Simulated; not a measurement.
# SnO2: what the fields show

```
Sn O
1.0
     3.09849    0.00000    0.00000
     0.00000    5.36675    0.00000
     0.00000    0.00000    9.86059
Sn O
4 8
Direct
  0.80515 0.00000 0.50000
  0.30515 0.50000 0.50000
  0.19485 0.00000 0.00000
  0.69485 0.50000 0.00000
  0.30239 0.16667 0.40037
  0.80239 0.66667 0.40037
  0.69761 0.16667 0.09963
  0.19761 0.66667 0.09963
  0.80239 0.33333 0.59963
  0.30239 0.83333 0.59963
  0.19761 0.33333 0.90037
  0.69761 0.83333 0.90037
```

Space group C222₁; a point of a scan over the structure, not its minimum; a structure from a database of computed crystals, not necessarily the ambient phase; changed on purpose from its base cell (mode 1 frozen in at -0.628 Å, equal normal strain along x, y and z -0.0250); not relaxed (largest force 1.1 eV/Å); computed pressure about 13 GPa in this cell; PAW files of the earlier set (soft_1).

All numbers below come from DFT PBEsol+D3(BJ), scalar-relativistic, plane waves, PAW.

In a PAW calculation such maps are meaningful between the atoms, not at the nuclei.

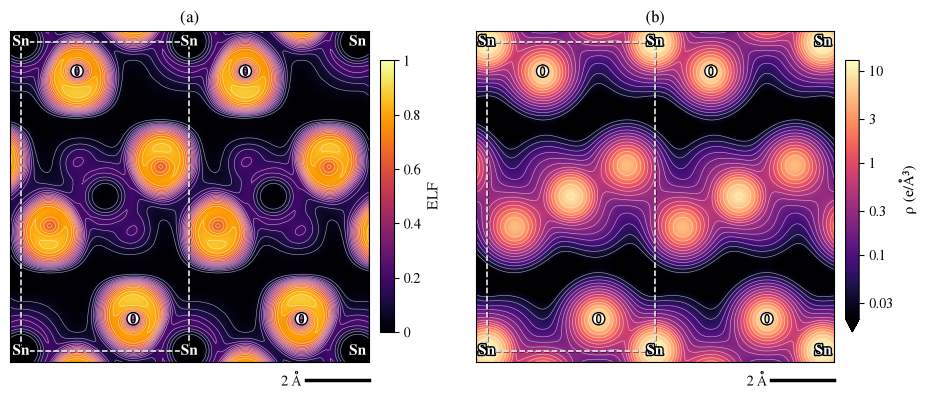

Figure 1. (a) electron localisation function; (b) valence electron density on the (100) plane of the conventional cell.

### Interpret the plot.

The plane passes through Sn and O nuclei. Atoms just off the plane (Sn, 0.3 Å away and O, 0.3 Å away) can leave unmarked features too. Sn–O (2.04 Å): ρ is about 0.68 e/Å³ halfway; the ELF peaks at about 0.80 in the valence shell of O, 0.6 Å from its nucleus, and is about 0.30 at the midpoint; no shared electron pair shows on this line. Between the atoms the lowest density in this plane is 0.009 e/Å³. The ELF also peaks beside O, away from the bonds: lone-pair regions.

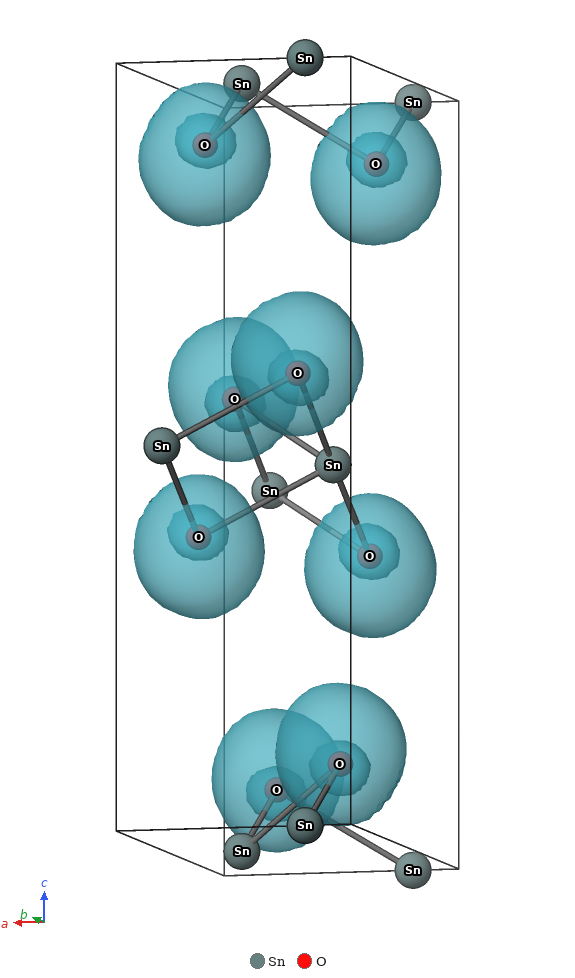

Figure 2. Isosurface of the electron localisation function at 0.7 (cyan), seen at an oblique angle. Core shells and regions of very low density are left out. Sticks mark near contacts.

### What do the ELF domains correspond to?

At this value the surface marks out eight regions wrapped around O (the valence shell of each), counted in one cell of 12 atoms. Any copies at cell faces, edges or corners count once. Profiles from the grid: Sn–O (2.03 Å): the ELF peaks at about 0.80 in the valence shell of O, 0.6 Å from its nucleus, and is about 0.30 at the midpoint; no localised pair shows between them.

### Does the calculation make it a metal, or give it a gap?

It is gapped, with a Kohn–Sham gap of 2.8 eV on the k-point mesh (the band edges may lie off the mesh, which would make the gap smaller).

Time and hardware: the PBEsol+D3(BJ) single point behind this (6 atoms in its input) took 49 s (wall time) on 2 threads of Arm Neoverse N1, with a peak memory of 0.56 GiB. The command was `dft run input.yaml --threads 2 --pin off --max-ram 4096MiB --backend cpu --events-out ev --progress --plain --runs-dir out`. The host was shared, so the time is rough. The program was a development build.
